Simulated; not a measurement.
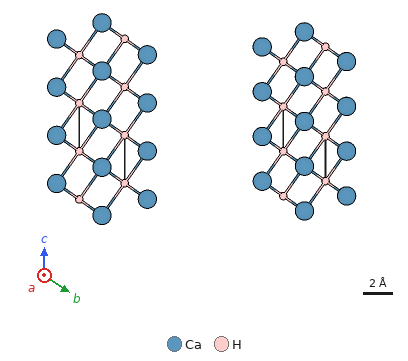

Two geometries of a crystal of CaH (set up in I4/mmm) (coarse preliminary run), drawn at one scale. One is the start of a relaxation, the other its converged end. A ball-and-stick model of the cell of the calculation, repeated 1 × 1 × 2 with one cell outlined, seen along the a axis.

These are results of DFT PBE, scalar-relativistic, plane waves, PAW, not measurements. Set-up: plane-wave cutoff 420 eV; k-point mesh 6 × 6 × 6; occupations gaussian; smearing width 0.1 eV; no spin polarisation; cell and atoms relaxed; force threshold 0.0325 eV/Å; at most 70 steps.

> Which one is relaxed?

The right one is the relaxed one. Case: 1 H put on empty site 1 of 1 host cells, relaxed. No atom moves by more than 0.005 Å relative to the cell. The volume changes by −19.6 %, with a = b = c 3.904 → 3.632 Å (−7.0 %). Near-neighbour distances that change, for instance: Ca–H 2.771 → 2.575 Å, Ca–H 2.751 → 2.561 Å. The space group stays I4/mmm (No. 139). The energy falls by 0.152 eV per cell of the calculation in 3 accepted moves (4 points after the start). All forces vanish by symmetry, so only the cell relaxes. Pressure: −4.98 GPa at the start and −0.10 GPa at the end. The SCF was repeated once at an unchanged geometry on a basis and grid sized afresh for the cell, which shifted the energy by 1.5 meV per cell of the calculation at most. Cost: 2.7 s on 2 threads of Arm Neoverse V2, on a shared host, peak memory 0.3 GiB.
